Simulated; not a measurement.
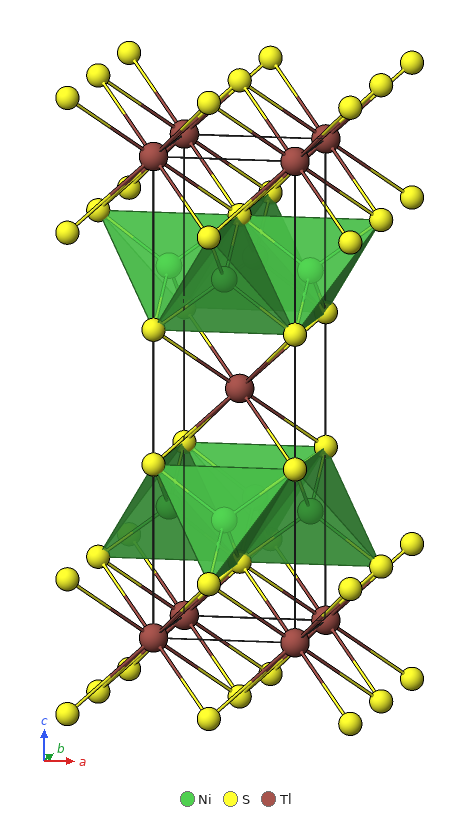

This polyhedral model is shown slightly off an axis. The wireframe shows the conventional unit cell. A few atoms beyond the faces are included. Cell: a = 3.81 Å, b = 3.81 Å, c = 12.84 Å, α = 90.00°, β = 90.00°, γ = 90.00°.

Provenance: a structure as deposited in the Crystallography Open Database, scaled to 101.6 % of the listed volume; not relaxed. An electronic-structure calculation with the program was run on it.

> Explain the picture.

Its composition is TlNi2S2. The symmetry is that of I4/mmm (No. 139), on a body-centred tetragonal lattice. Its structure type: ThCr₂Si₂ type. With Z = 2, the cell contains 2 Tl, 4 Ni, 4 S. The coordination, counted out to bonding distance, is Tl 8, Ni 4 and S 8. Some metal-metal contacts may not be counted.

Electronic-structure method: DFT, PAW plane waves, r2SCAN+U. Parameters: an energy cutoff of 500 eV, k-points about 0.37 Å⁻¹ apart, Gaussian smearing of 0.12 eV, U_eff = 6.99 eV on Ni d, collinear spins.

> Which atoms carry magnetic moments in this run, and how do they order?

The state reached is antiferromagnetic. Sizes: Ni 1.0 to 1.7 μB; net moment 0.0 μB in the run's cell of 10 atoms.

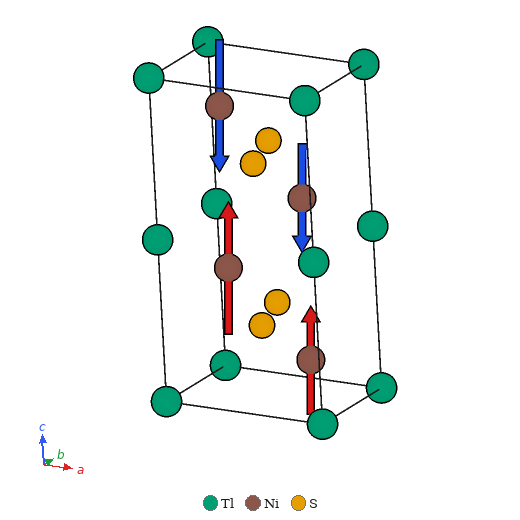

Site moments above 0.25 μB as arrows, small induced ones on non-metal atoms left out (red along the largest or up, blue against, purple across). The run's cell of 10 atoms is drawn in a reduced setting, so axes and origin can differ from the first picture.

> How large a gap does the method give, if there is one?

A semiconductor at this level, with a gap of 1.50 eV on the k-mesh.

> How are the electrons shared out in a Bader analysis?

Tl +0.65 e; Ni +0.44 to +0.95 e; S -1.02 e.

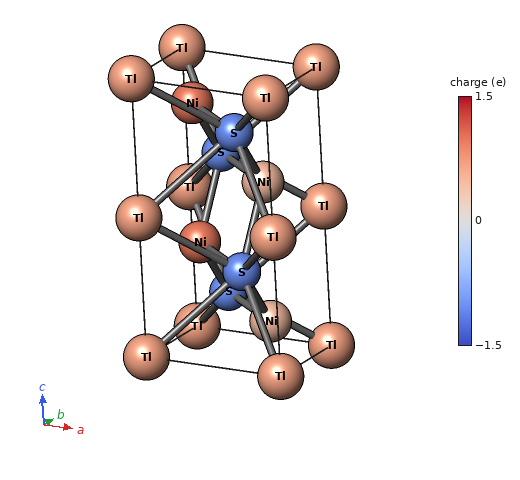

The atoms coloured by those charges. The run's cell of 10 atoms is drawn in a reduced setting, so axes and origin can differ from the first picture.

> Does this geometry sit at a stationary point of the energy?

No. The largest force is 0.32 eV/Å, on S. The pressure is 6.6 GPa, so the cell would expand.

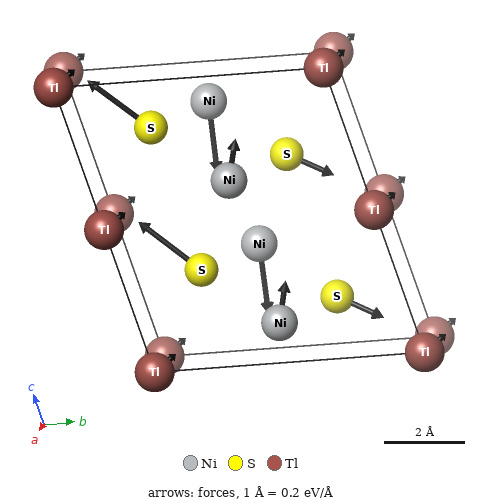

The forces as arrows. The run's cell of 10 atoms is drawn in a reduced setting, so axes and origin can differ from the first picture.

Time and hardware: the run behind this (10 atoms in its input) took 2.8 min (wall time) on 2 threads (processor not recorded). The program was a development build.
